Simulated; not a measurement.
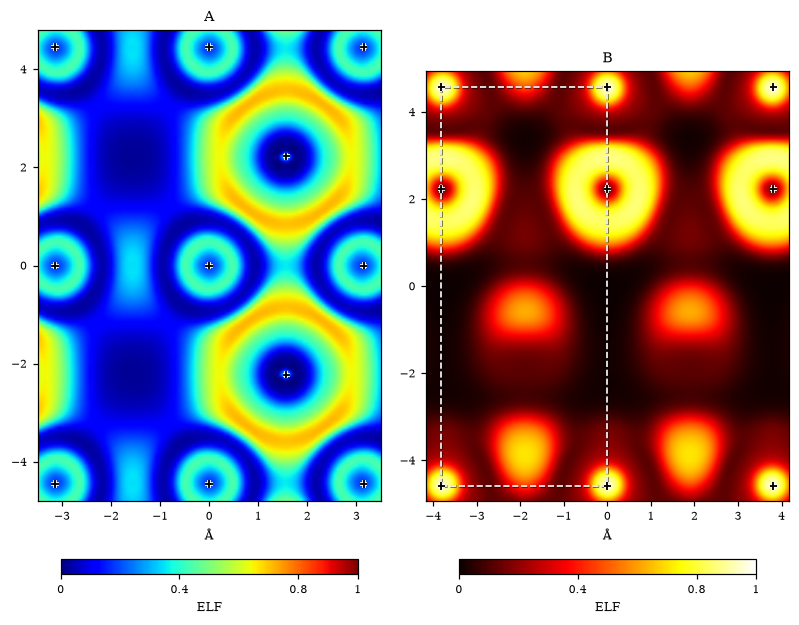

The electron localisation function of 2 systems, each on a plane through atoms (crosses mark nuclei in the plane).

Level of theory: DFT PBE, scalar-relativistic, plane waves, PAW.

System 1: Mg₂Ge, the (101) plane of the conventional cell. Space group Fm-3m; changed on purpose from its base cell (volume × 0.94); computed pressure about 3 GPa in this cell.

System 2: CuCl, the (100) plane of the conventional cell. Space group R3m; a cell that goes back to a database of computed crystals (as listed there, or changed since), not necessarily the ambient phase; computed pressure about 2 GPa in this cell; computed without spin polarisation.

```
CELL_PARAMETERS angstrom
3.81060 0.00000 0.00000
-1.90530 3.30007 0.00000
0.00000 0.00000 9.16300
ATOMIC_POSITIONS crystal
Cu 0.00000 0.00000 0.01131
Cu 0.66667 0.33333 0.34464
Cu 0.33333 0.66667 0.67797
Cl 0.66667 0.33333 0.08903
Cl 0.33333 0.66667 0.42236
Cl 0.00000 0.00000 0.75569
```

Match each panel to its system.

Panel A is system 1, Mg₂Ge: the plane holds Mg and Ge. Mg–Ge (2.72 Å): the ELF peaks at about 0.70 in the valence shell of Ge, 1.3 Å from its nucleus, and is about 0.70 at the midpoint. Panel B is system 2, CuCl: the plane holds Cu and Cl. Cu–Cl (2.34 Å): the ELF peaks at about 0.85 in the valence shell of Cl, 0.8 Å from its nucleus, and is about 0.35 at the midpoint.

Cost: of two timed runs behind this (PBE single point; inputs of 2 to 3 atoms), the shorter needed 4 s of wall time and the longer 12 s, on one thread of Intel Xeon Platinum 8259CL (Skylake/Cascade Lake) or Intel Xeon Platinum 8488C (Sapphire Rapids). Launch command: `dft run input.yaml --threads 1 --pin off --max-ram 2560MiB --backend cpu --events-out ev --progress --plain --runs-dir out`. The hosts were shared, and the program was a development build.
